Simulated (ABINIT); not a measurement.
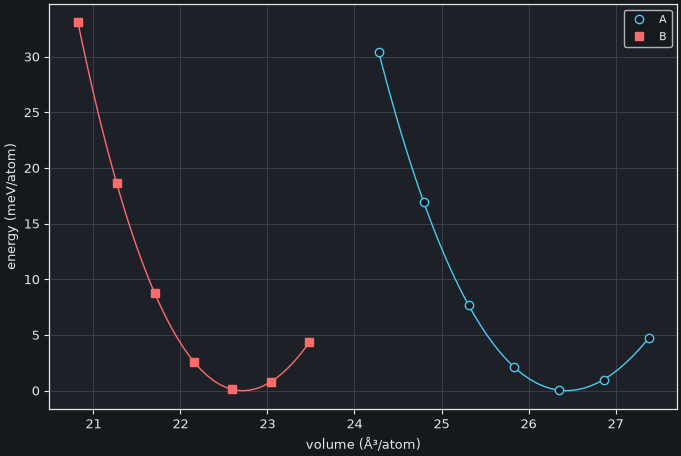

The figure compares two calculations of the energy against volume, each curve from its own zero. The first is for CaSe, space group Fm-3m (No. 225).

The cell holds 2 atoms.

How it was computed, with ABINIT 10.8.3: plane-wave DFT, no spin polarisation; energies at scaled volumes of the given cell, shape and fractions fixed, counted from the fit's minimum, third-order Birch-Murnaghan fit. Level: PBE.

- k mesh: 8×8×8
- occupations: Fermi–Dirac
- smearing width: 0.05 eV
- potentials: JTH PAW PBE v2.0
- wave cutoff: 517 eV
- program settings: ecut fine grid 1034.03 eV

In the second, Ca is replaced by Ge on all its sites, which gives GeSe in the same structure. The second calculation uses wave cutoff 598.6505 eV.

**Which of A and B is the second calculation, and what did the change do?**

B. The equilibrium volume falls from 26.44 to 22.72 Å³/atom (−14 %) and the bulk modulus rises from 47.6 to 57.3 GPa (+20 %).

For both, limits of the calculation: pressures at fixed basis lie under the slope of the energies.

V0 and the bulk modulus come from third-order Birch–Murnaghan fits.

Run times: of two timed runs behind this (PBE equation of state; inputs of 2 atoms), the shorter took 83 s of wall time and the longer 90 s, on one thread of AMD EPYC 9R14 (Zen 4) or Arm Neoverse V1. Launch command: `abinit run.abi > log 2>&1`. The hosts were shared with other jobs, which can slow a run.
